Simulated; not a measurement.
A series of calculations on Si2Mo

**1. Relaxation**

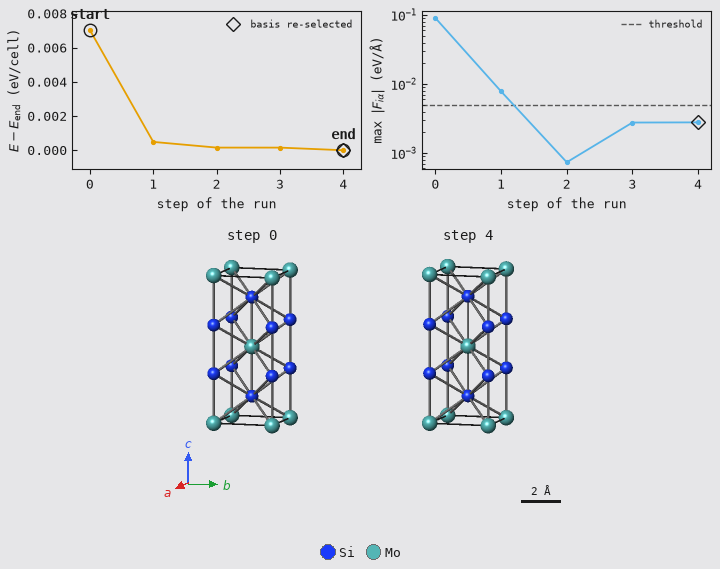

First and last geometry of a relaxation of solid Si2Mo (set up in I4/mmm), with the history of the run. The picture is a ball-and-stick view of the conventional cell (2 times the calculation's cell), seen slightly off an axis. Lengths and directions refer to the drawn axes.

Method: DFT PBE, scalar-relativistic, plane waves, PAW.

The input:
```yaml
crystal:
  lattice:
    - [-1.60213228, 1.60213228, 3.90809598]
    - [1.60213228, -1.60213228, 3.90809598]
    - [1.60213228, 1.60213228, -3.90809598]
  atoms:
    - { symbol: Si, position: [0.66457063, 0.66457063, 0.0] }
    - { symbol: Si, position: [0.33542937, 0.33542937, 0.0] }
    - { symbol: Mo, position: [0.0, 0.0, 0.0] }
basis:
  ecutwfc: 420
kpoints:
  mp_grid: { grid: [18, 18, 18] }
hamiltonian:
  xc: pbe
scf:
  occupations: { method: gaussian, width: 0.1 }
output:
  forces: true
  stress: true
  eigenvalues: true
  write_density: true
  write_potential: true
  elf: true
  volumetric_format: npy
relax:
  adjacent_minimum: "off"
  f_tol: 0.005
  max_steps: 80
  cell: { stress_tol: 0.05 }
```

Launched with:
```bash
dft run input.yaml --threads 4 --pin off --max-ram 8192MiB --backend cpu --events-out ev --progress --plain --runs-dir out
```

Question: What do the curves and the structures tell?

Answer: It converged. No atom moves by more than 0.005 Å relative to the cell. The drawn cell changes as follows: a = b 3.204 → 3.217 Å (+0.4 %), c 7.816 → 7.873 Å (+0.7 %); the volume changes by +1.5 %. Near-neighbour distances that change, for instance: Si1–Si2 2.573 → 2.597 Å, Si1–Mo3 2.622 → 2.638 Å, Si1–Mo3 (another image) 2.605 → 2.619 Å, Si1–Si2 (another image) 2.630 → 2.640 Å. The space group stays I4/mmm (No. 139). The energy falls by 7.0 meV per cell of the calculation in 3 accepted moves (4 points after the start). Largest force component: 0.09 eV/Å at the start, 0.0028 eV/Å at the end. Pressure: 3.36 GPa at the start and 0.01 GPa at the end. The SCF was repeated once at an unchanged geometry on a basis and grid sized afresh for the cell, which shifted the energy by 0.2 meV per cell of the calculation at most.

**2. Relaxation**

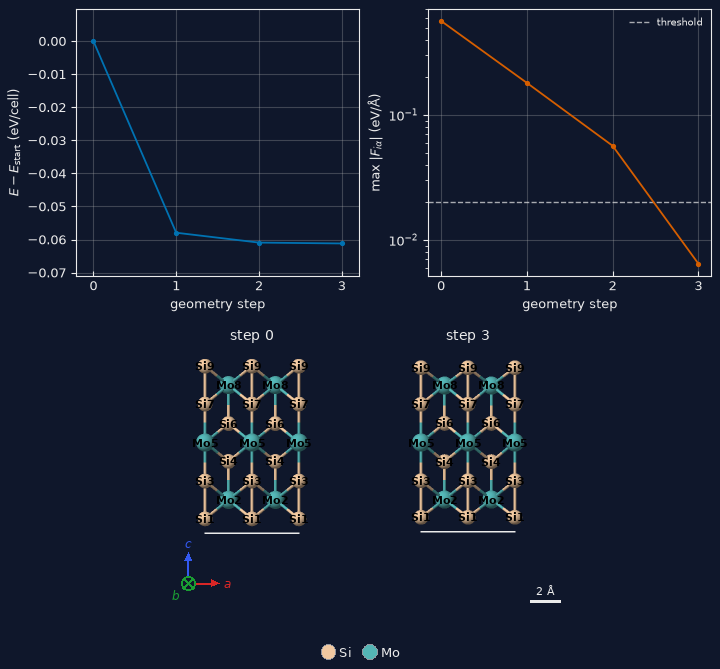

First and last geometry of a relaxation of a slab of composition Si$_{2}$Mo (cut from the I4/mmm phase), with the history of the run. Style: ball-and-stick. Shown: the 2 × 2 repeat of the cell, outlined in the plane, without the vacuum, along the b axis.

Case: (0 0 1) slab, atoms relaxed. The slab is the (0 0 1) face of Si2Mo.

These are results of DFT PBE, scalar-relativistic, plane waves, PAW, not measurements. Settings: plane-wave cutoff 420 eV; k-point mesh 11 × 11 × 1; occupations gaussian; smearing width 0.1 eV; no spin polarisation; dipole correction; atoms relaxed in a fixed cell; force threshold 0.02 eV/Å; at most 60 steps.

Did the run converge, and what did it change?

Answer. It converged. The largest moves relative to the structure's centre, 0.10 Å, are those of Si1 and Si9. Si9 goes along the normal (−c). Largest moves by element: Si 0.10 Å, Mo 0.03 Å. The cell stays as it was. Among the contacts that change: Si1–Si3 2.597 → 2.509 Å, Mo2–Si4 2.638 → 2.597 Å, Mo8–Si9 2.619 → 2.582 Å, Mo5–Si7 2.638 → 2.621 Å. Among the angles between lasting bonds that change: Mo2–Si1–Mo2 120.6° → 123.5°. After 3 geometry steps the energy has fallen by 61.2 meV per cell of the calculation. The largest force component goes from 0.57 to 0.0065 eV/Å.

```csv
step,"E − E(0), meV/atom","largest force component, eV/Å"
0,0.00,0.5665
1,-6.44,0.1809
2,-6.77,0.0567
3,-6.80,0.0065
```

**3. A change**

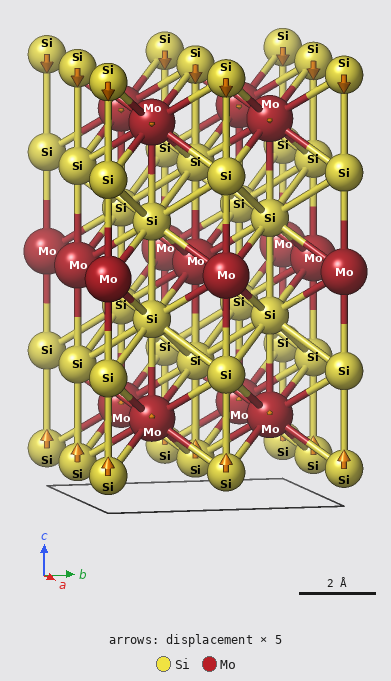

A (0 0 1) slab of Si₂Mo as cut from the relaxed bulk. The orange arrows show how the atoms are displaced, magnified 5 times. A ball-and-stick model of the 2 × 2 repeat of the cell, outlined in the plane, without the vacuum, seen slightly off an axis.

Level of theory: DFT PBE, scalar-relativistic, plane waves, PAW. Settings: plane-wave cutoff 420 eV; occupations gaussian; smearing width 0.1 eV; no spin polarisation. The k-mesh is chosen for each cell (11×11×9, 11×11×1).

### Describe the change and its computed effect.

The atoms of the slab are relaxed at the bulk's in-plane cell. The surface energy (mean of the two faces) falls from 2.36 to 2.31 J/m². The top spacing, between the Si and Mo planes, goes from 1.30 to 1.22 Å (−6.0 %), the bottom one (Si to Mo) from 1.30 to 1.22 Å (−6.0 %). The lattice vectors keep their values. The largest moves relative to the structure's centre, 0.10 Å, are those of Si atoms. Largest moves by element: Si 0.10 Å, Mo 0.03 Å. Among the bonded contacts that change: Si–Si 2.597 → 2.509 to 2.625 Å, Mo–Si 2.638 → 2.597 to 2.621 Å, Mo–Si 2.619 → 2.582 to 2.626 Å, Si–Si 2.640 → 2.624 Å.

Wall time of the runs, where recorded: PBE single point (2 runs, 3 to 9 atoms), 3 to 6.3 s each; PBE cell relaxation (3 atoms), 23 s; PBE relaxation (9 atoms), 38 s. They ran on 4 threads of Arm Neoverse V2. The times give a sense of scale, and aren't a controlled comparison. The hosts were shared with other jobs. The program was a development build.
